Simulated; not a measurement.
System: AgCl, space group Fm-3m (No. 225).

The given structure:
```yaml
crystal:
  lattice:
    - [0.00000, 2.77315, 2.77315]
    - [2.77315, 0.00000, 2.77315]
    - [2.77315, 2.77315, 0.00000]
  atoms:
    - { symbol: Ag, position: [0.50000, 0.50000, 0.50000] }
    - { symbol: Cl, position: [0.00000, 0.00000, 0.00000] }
```

Computed with an electronic-structure code: all atoms of one element of a crystal moved along a line, all else fixed, by plane-wave density functional theory with PAW datasets, free energies less that of the undisturbed cell, pressure positive in compression; scalar-relativistic. Level: r2SCAN, no spin polarisation.

| setting | value |
| --- | --- |
| wave cutoff | 500 eV |
| k mesh | 8×8×8 |
| occupations | Gaussian |
| smearing width | 0.05 eV |
| k shift | (0, 0, 0) (mesh steps) |
| start | as given |
| moved element | Ag |
| direction | (0, 0, −1) (Cartesian unit vector) |

The points at displacement −0.075, −0.025, 0.05 and 0.1 follow from computed ones by symmetry.

What does the calculation give for the energy change, force along the direction (sum over moved atoms) and pressure against displacement? The displacement takes the values −0.1000, −0.0750, −0.0500, −0.0250, 0.0000, 0.0125, 0.0250, 0.0375, 0.0500, 0.0625, 0.0750, 0.0875, 0.1000 Å.

The energy change is 0.0067 eV/cell at displacement −0.1000 Å and 0.0067 eV/cell at 0.1000 Å; the lowest computed point is at displacement 0.0000 Å (0.0000 eV/cell), in a single well. The force along the direction (sum over moved atoms) falls from 0.1389 eV/Å at displacement −0.1000 Å to −0.1389 eV/Å at 0.1000 Å, and changes sign near 0.000 Å. The pressure goes from 0.134 GPa at displacement −0.1000 Å to 0.134 GPa at 0.1000 Å, not monotonically, with a low of −0.034 GPa at 0.0000 Å, and changes sign near −0.044 Å and 0.044 Å. The harmonic force constant k (E = k x²/2 near the start) is 1.3 eV/Å².

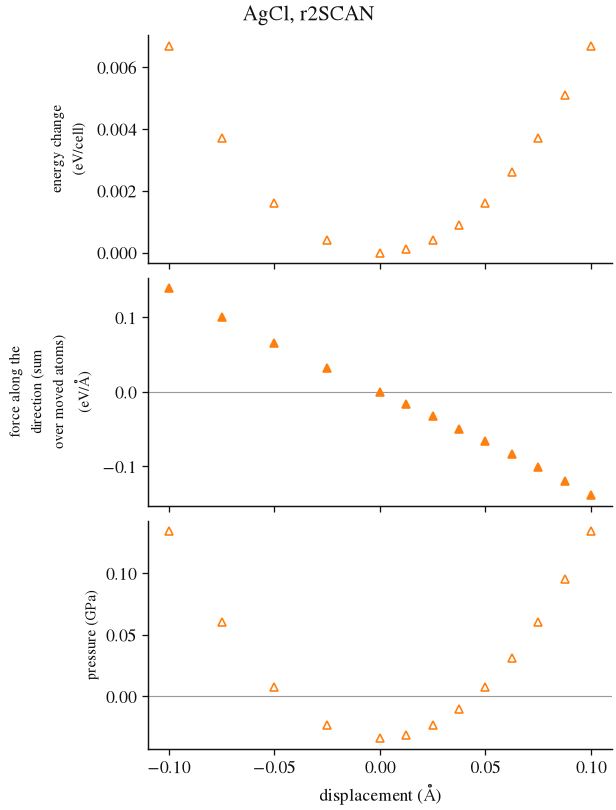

Note: reference crystal is not relaxed.

Run times: 9 of the runs behind this (r2SCAN single point; inputs of 2 atoms) needed 4.8 to 12 s of wall time each (median 8.9 s), on one thread of Arm Neoverse V1 or virtual AMD Turin (Zen 5). Launch command: `dft run input.yaml --threads 1 --pin off --max-ram 2560MiB --backend cpu --events-out ev --progress --plain --runs-dir out`. The hosts were shared with other jobs. The program was a development build.
